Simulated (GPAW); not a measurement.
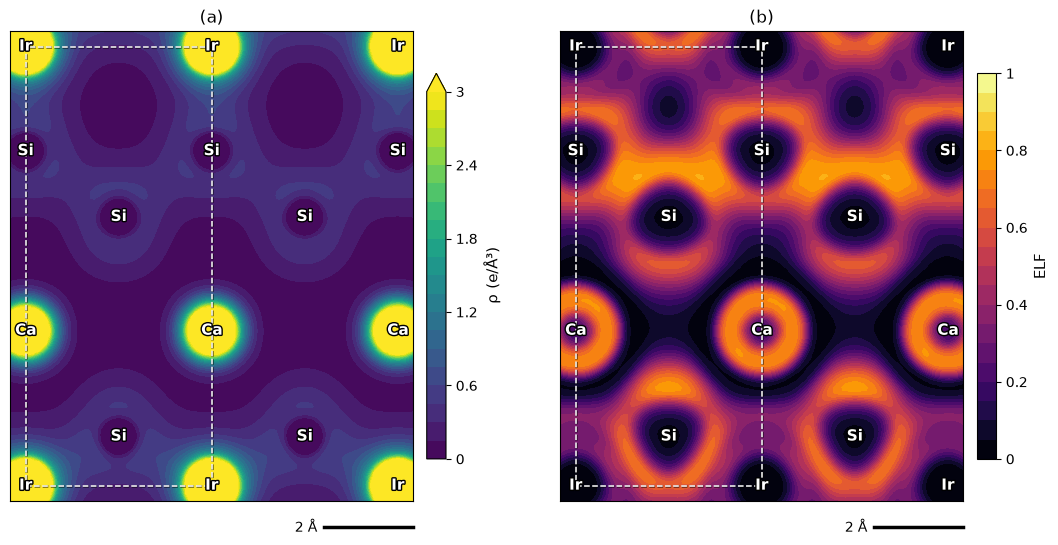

The picture shows: CaSi$_{3}$Ir. (a) valence charge density (pseudo); (b) electron localisation function on the (010) plane of the conventional cell.

Space group I4mm; a structure from a database of computed crystals, not necessarily the ambient phase; computed pressure about 2 GPa in this cell.

Method: Kohn-Sham DFT of a periodic cell, PBE, GPAW PAW data sets (gpaw-data 1.2.1) in GPAW 26.7.0.

The density is the valence pseudo-density of a PAW calculation; it isn't the true density close to the nuclei.

Describe what can be read from this map.

Answer.
- Atoms in the plane: Ir, Ca and Si.
- Si–Ir (2.37 Å): the density is about 0.67 e/Å³ at the midpoint; the ELF peaks at about 0.70 between the atoms.
- Si–Si (2.57 Å): ρ at the midpoint is about 0.38 e/Å³; the ELF peaks at about 0.75 between the atoms.
- Ca–Si (3.17 Å): the density is about 0.11 e/Å³ at the midpoint, with its minimum of 0.1 e/Å³ about 1.4 Å from Ca; the ELF peaks at about 0.60 in the valence shell of Si, 1.1 Å from its nucleus, and drops to about 0.05 between the two atoms; no shared electron pair shows on this line.
- Ca–Si (3.31 Å): ρ at the midpoint is about 0.1 e/Å³, with its minimum of 0.09 e/Å³ about 1.4 Å from Ca; the ELF peaks at about 0.55 in the valence shell of Si, 1.1 Å from its nucleus, and drops to about 0.05 between the two atoms (no shared electron pair shows on this line).
- Between the atoms the lowest density in this plane is 0.05 e/Å³.
- The features right at Ca lie inside the PAW spheres, where the map follows smoothed inner orbitals and isn't to be read closely.

The PBE single point behind this (5 atoms in its input) took 5.1 min of wall time on one thread of Arm Neoverse V1. The host was shared with other jobs.
